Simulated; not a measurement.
System: Nb₂O₅, space group C2/m (No. 12).

The given structure:
```yaml
crystal:
  lattice:
    - [6.43409, -1.91019, 0.01035]
    - [6.43409, 1.91019, 0.01035]
    - [-0.05176, 0.00000, 3.95815]
  atoms:
    - { symbol: Nb, position: [0.85338, 0.85338, 0.93766] }
    - { symbol: Nb, position: [0.14662, 0.14662, 0.06234] }
    - { symbol: O, position: [0.85110, 0.85110, 0.48680] }
    - { symbol: O, position: [0.14890, 0.14890, 0.51320] }
    - { symbol: O, position: [0.00000, 0.00000, 0.00000] }
    - { symbol: O, position: [0.68483, 0.68483, 0.00374] }
    - { symbol: O, position: [0.31517, 0.31517, 0.99626] }
```

How it was computed, with an electronic-structure code: perturbation theory at the zone centre of a relaxed insulator, optical modes (intensities summed over a level), dielectric tensors and Born charges, a negative frequency is imaginary, spin-unpolarised plane waves. Level: PBEsol.

periodic directions 3; potentials PAW; wave cutoff 420 eV; k mesh 6×6×6.

Describe the result: the infrared spectrum of the zone-centre phonons.

The strongest infrared line is at 680.4 cm⁻¹, followed by 485.1 (75 % of it), 812.1 (41 % of it) and 364.6 (39 % of it).

| frequency (cm⁻¹) | infrared ((debye/Å)²/amu) |
| --- | --- |
| 118.7 | 0 |
| 133.5 | 0 |
| 142.7 | 3.46 |
| 200.3 | 26.8 |
| 208.3 | 0 |
| 213.6 | 29.3 |
| 224.3 | 0 |
| 285.5 | 0 |
| 294.3 | 2.97 |
| 305.3 | 22.9 |
| 348.1 | 0 |
| 364.6 | 40.5 |
| 484.6 | 0 |
| 485.1 | 77.7 |
| 631.7 | 0 |
| 680.4 | 103 |
| 695.3 | 0 |
| 812.1 | 42.5 |

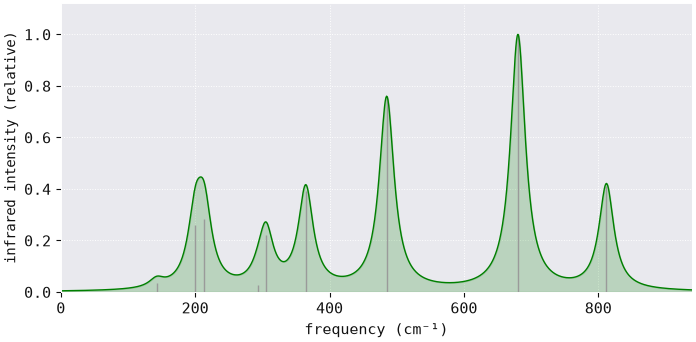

Lines are broadened by Lorentzians of 27 cm⁻¹ full width; the spectrum is scaled to its strongest line. These are zero-field (TO) frequencies; inactive modes don't show.

The PBEsol phonon run behind this needed 5.2 min (wall time) on 4 threads of Arm Neoverse V1, with a peak memory of 1.9 GiB. The command was `dft run input.yaml --threads 4 --pin off --max-ram 6451MiB --backend cpu --events-out ev --progress --plain --runs-dir out`. The host was shared, so the time is rough. The program was a development build.
